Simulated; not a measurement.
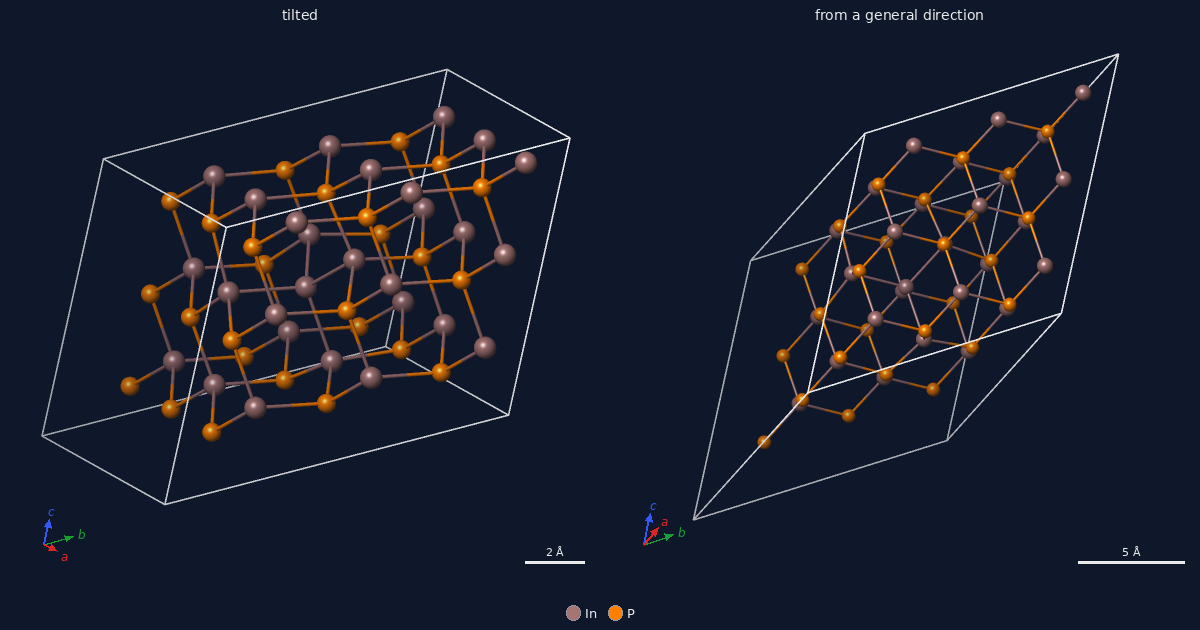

A ball-and-stick rendering, viewed slightly off an axis and from a general direction. The lines enclose the supercell; boundary atoms appear with their images. The host is InP, in a cell of 54 sites, and the cell carries a charge of -1.

> Which defect is modelled here, and what are its neighbours?

Indium on a phosphorus site (an antisite). It is bonded to four In in a tetrahedral arrangement at about 2.8 Å.

Setup: DFT PBE, scalar-relativistic, plane waves, PAW; an energy cutoff of 420 eV, Brillouin-zone sampling on a 1×1×1 mesh, Gaussian smearing of 0.02 eV, collinear spins.

> Does the defect leave unpaired spin?

Yes, a net moment of 3.0 μB per cell in this solution.

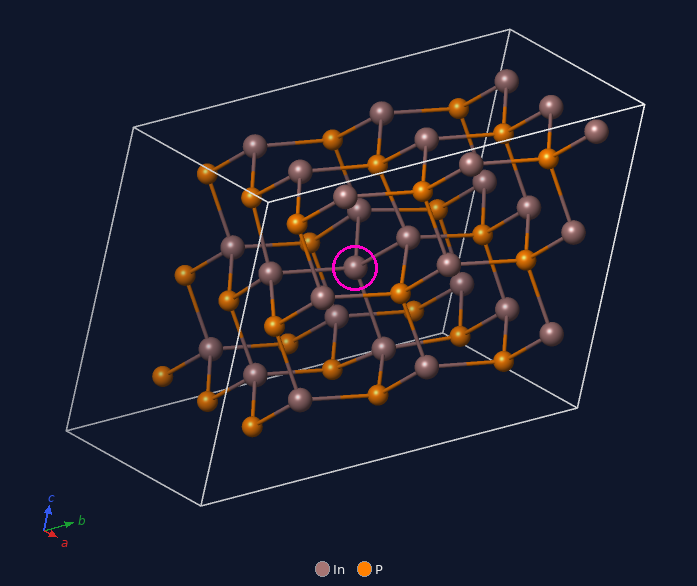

The same cell with a ring at the defect's site.

The atoms were relaxed in the host's cell with DFT PBE, scalar-relativistic, plane waves, PAW.

Run time: the PBE relaxation behind this (54 atoms in its input) needed 1.8 min (wall time) on 4 threads of Arm Neoverse V1, with a peak memory of 2.7 GiB. The machine was shared, and the program was a development build.
